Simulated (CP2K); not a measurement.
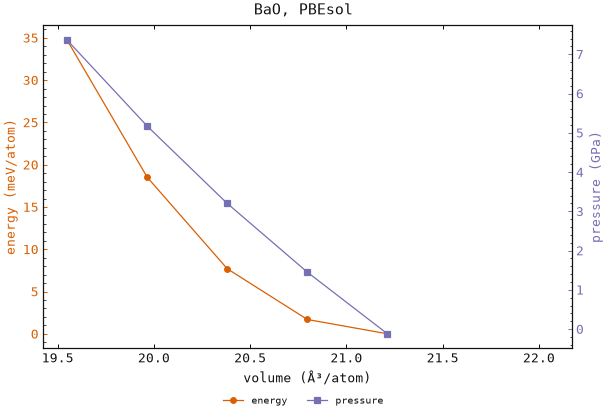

The picture above shows the energy and pressure against volume for BaO, space group Fm-3m (No. 225).

Cell as given: a = 3.889 Å, b = 3.889 Å, c = 3.889 Å, α = 60.00°, β = 60.00°, γ = 60.00°; 2 atoms.

Calculation (CP2K 2026.2): DFT in Gaussian orbitals with a plane-wave density, no spin polarisation; energies at scaled volumes of the given cell, shape and fractions fixed, counted from the fit's minimum, third-order Birch-Murnaghan fit. Level: PBEsol.

k mesh 8×8×8; occupations Fermi–Dirac; smearing width 0.05 eV; potentials GTH PBE with UZH TZVP basis; density cutoff 8163 eV; program settings ngrids 5, basis sets Ba TZVP-MOLOPT-PBE-GTH-q10, basis sets O TZVP-MOLOPT-PBE-GTH-q6, cutoff ry 600 Ry, rel cutoff ry 60 Ry.

The points at volume 21.63 Å³/atom and 22.04 Å³/atom are left out of the plot. What values does the calculation give there?

| volume (Å³/atom) | energy (meV/atom) | pressure (GPa) |
| --- | --- | --- |
| 21.63 | 2.18 | −1.52 |
| 22.04 | 7.79 | −2.78 |

Time and hardware: the PBEsol equation of state behind this (2 atoms in its input) needed 7.4 min (wall time) on 2 threads of Arm Neoverse V2. The host was shared with other jobs, which can slow a run.
